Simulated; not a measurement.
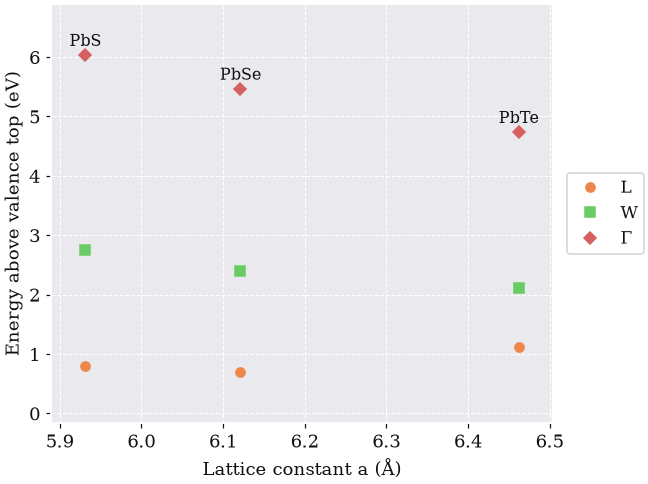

Lowest conduction level at each named k point, counted from the valence-band top at L, for three rocksalt crystals against the lattice constant, each in its database cell. All by the program with HSE06, without spin-orbit coupling, no moments; potentials: built-in PAW.

**How does the value at Γ change from S to Te?**

PbS 6.03, PbSe 5.46 and PbTe 4.74 eV: it falls at each step to the heavier element.

**With the valence top at L, which of these have their lowest conduction level there too?**

PbS, PbSe and PbTe (direct among these points).

| compound | a (Å) | k mesh | L (eV) | W (eV) | Γ (eV) |
| --- | --- | --- | --- | --- | --- |
| PbS | 5.931 | 4×4×4 | 0.79 | 2.75 | 6.03 |
| PbSe | 6.121 | 4×4×4 | 0.69 | 2.39 | 5.46 |
| PbTe | 6.462 | 4×4×4 | 1.12 | 2.11 | 4.74 |

The k mesh is coarse, so the values aren't converged, least of all with exact exchange. The PAW data sets were made with another functional. Spin-orbit coupling is left out, which matters for Pb, Te and Se. The cells are as the databases list them, so they lie at different pressures for this functional.

Cost: 3 timed runs behind this (HSE06 band structure; inputs of 2 atoms) took 55 to 93 s of wall time each, on 2 threads of various AMD EPYC, Arm Neoverse and Intel Xeon processors. The hosts were shared, so the times are rough. The program was a development build.
